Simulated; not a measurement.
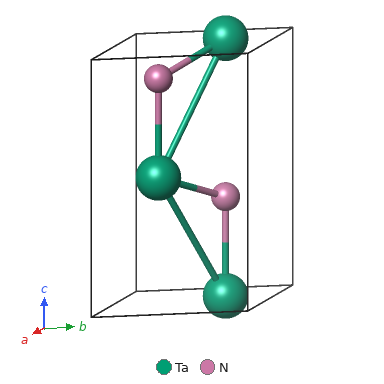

System: TaN, space group P6_3mc (No. 186). The picture shows the cell.

The given structure:
```yaml
crystal:
  lattice:
    - [3.05000, 0.00000, 0.00000]
    - [-1.52500, 2.64138, 0.00000]
    - [0.00000, 0.00000, 4.94000]
  atoms:
    - { symbol: Ta, position: [0.33333, 0.66667, 0.00000] }
    - { symbol: Ta, position: [0.66667, 0.33333, 0.50000] }
    - { symbol: N, position: [0.33333, 0.66667, 0.38500] }
    - { symbol: N, position: [0.66667, 0.33333, 0.88500] }
```

Computed with an electronic-structure code: homogeneous strain of a crystal along one Voigt pattern with engineering shear, fractional coordinates fixed, by plane-wave density functional theory with PAW datasets, free energies less that of the undisturbed cell; scalar-relativistic. Level: PBEsol, no spin polarisation.

- wave cutoff: 420 eV
- k mesh: 18×18×10
- occupations: Gaussian
- smearing width: 0.15 eV
- k shift: (0, 0, 0) (mesh steps)
- start: as given
- strain pattern: (0, 0, 1, 0, 0, 0) (xx yy zz yz xz xy with engineering shear)

What does the calculation give for the energy change against strain? The strain takes the values −0.0200, −0.0150, −0.0100, −0.0050, 0.0000, 0.0050, 0.0100, 0.0150, 0.0175, 0.0200.

The energy falls towards positive values, so the start isn't a stationary minimum along this path. The energy change falls from 147 meV/atom at strain −0.0200 to −124 meV/atom at 0.0200. The slope of stress against strain at the start, which at zero pressure is the clamped-ion constant C33, is 921 GPa.

```json
{"strain": "-0.0200", "energy change (meV/atom)": "147"}
{"strain": "-0.0150", "energy change (meV/atom)": "108"}
{"strain": "-0.0100", "energy change (meV/atom)": "71"}
{"strain": "-0.0050", "energy change (meV/atom)": "35"}
{"strain": "0.0000", "energy change (meV/atom)": "0"}
{"strain": "0.0050", "energy change (meV/atom)": "-33"}
{"strain": "0.0100", "energy change (meV/atom)": "-65"}
{"strain": "0.0150", "energy change (meV/atom)": "-95"}
{"strain": "0.0175", "energy change (meV/atom)": "-110"}
{"strain": "0.0200", "energy change (meV/atom)": "-124"}
```

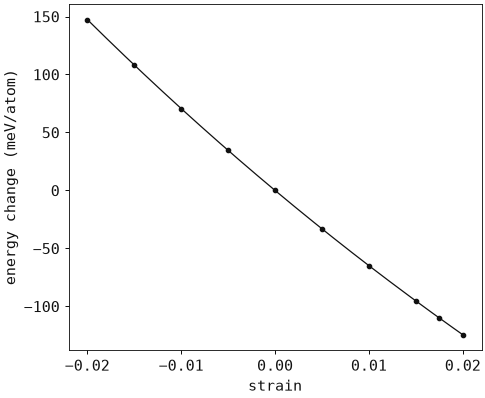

Caveats: reference crystal is not relaxed.

Time and hardware: 10 of the runs behind this (PBEsol single point; inputs of 4 atoms) took 34 to 57 s of wall time each (median 38 s), on one thread of AMD EPYC (Zen 3). Launch command: `dft run input.yaml --threads 1 --pin off --max-ram 2560MiB --backend cpu --events-out ev --progress --plain --runs-dir out`. The hosts were shared, and the program was a development build.
